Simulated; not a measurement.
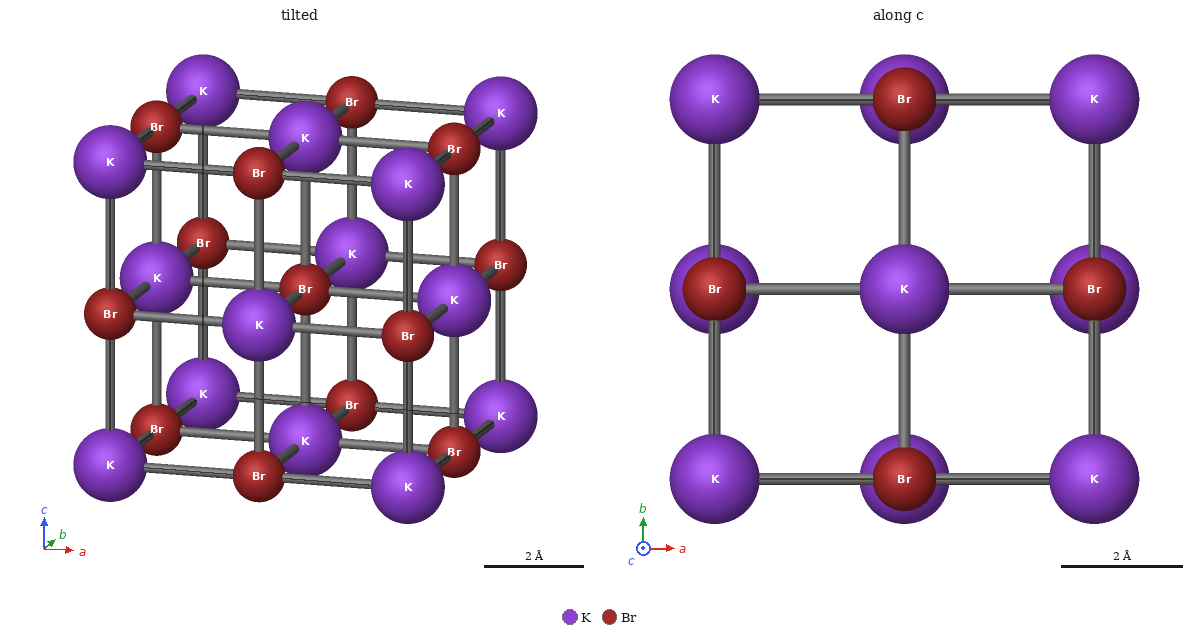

The image is a ball-and-stick drawing of a crystal, viewed slightly off an axis and along the c axis. Lines trace the edges of the conventional unit cell.

KBr, rock salt (NaCl type), space group Fm-3m (No. 225), a = 6.304 Å, b = 6.304 Å, c = 6.304 Å, α = 90.00°, β = 90.00°, γ = 90.00°. Its origin is a structure as deposited in the Crystallography Open Database. The cell was then strained or its atoms displaced on purpose. It was the input of a calculation with the program.

This one geometry was computed with an electronic-structure code (DFT, plane waves, PAW) at three levels of theory: HSE06, r2SCAN and PBE. It was relaxed with r2SCAN and then strained.

> How does the band gap change with the level of theory?

PBE: a gap of 4.84 eV, direct; r2SCAN: a gap of 5.51 eV, direct; HSE06: a gap of 6.04 eV, direct.

> Collect the results in a table.

| level | cutoff (eV) | k-mesh of the run's cell | gap (eV) | pressure (GPa) |
| --- | --- | --- | --- | --- |
| HSE06 | 420 | 4×4×4 | 6.04 | 3.6 |
| r2SCAN | 500 | 6×6×6 | 5.51 | 3.2 |
| PBE | 420 | 6×6×6 | 4.84 | 3.9 |

Gaps are taken on the k-mesh or band path of each run.

Wall-clock times with 2 atoms in the input: PBE single point, 1.1 s; r2SCAN single point, 2.7 s; HSE06 single point, 22 s. They ran on 4 threads of AMD EPYC (Zen 3). This isn't a like-for-like benchmark. The hosts were shared, so the times are rough. The program was a development build.
